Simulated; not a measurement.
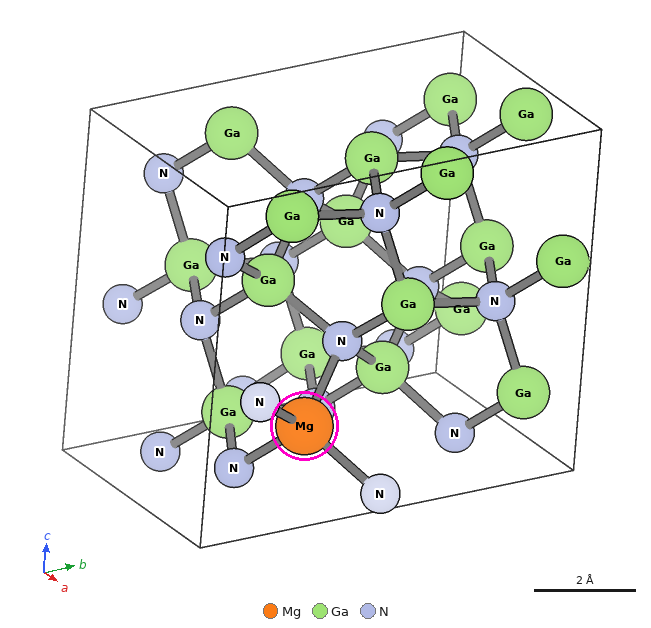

Crystal structure, ball-and-stick style, seen slightly off an axis. The simulation cell is drawn as a box. The neighbours of the ringed atom that lie outside the box are added in fainter colours.

The composition is MgGa17N18.

**How many neighbours does Ga have, and of what kind?**

Each Ga has four N in a tetrahedral arrangement at about 1.9 to 2.0 Å.

**Which atom does the ring mark, and what are its neighbours?**

It is the only magnesium atom in the cell, bonded to four N in a tetrahedral arrangement at about 2.1 Å.

**Describe the bonded network.**

The bonds build a three-dimensional framework.

Starting structure: a structure listed in the Materials Project, repeated into a supercell with a point defect put in. The atoms were relaxed in a fixed cell with DFT PBE, scalar-relativistic, plane waves, PAW.

Cost: the PBE relaxation behind this (36 atoms in its input) needed 12 min (wall time) on 4 threads of Intel Xeon at 2.7 GHz, with a peak memory of 3 GiB. The host was shared with other jobs. The program was a development build.
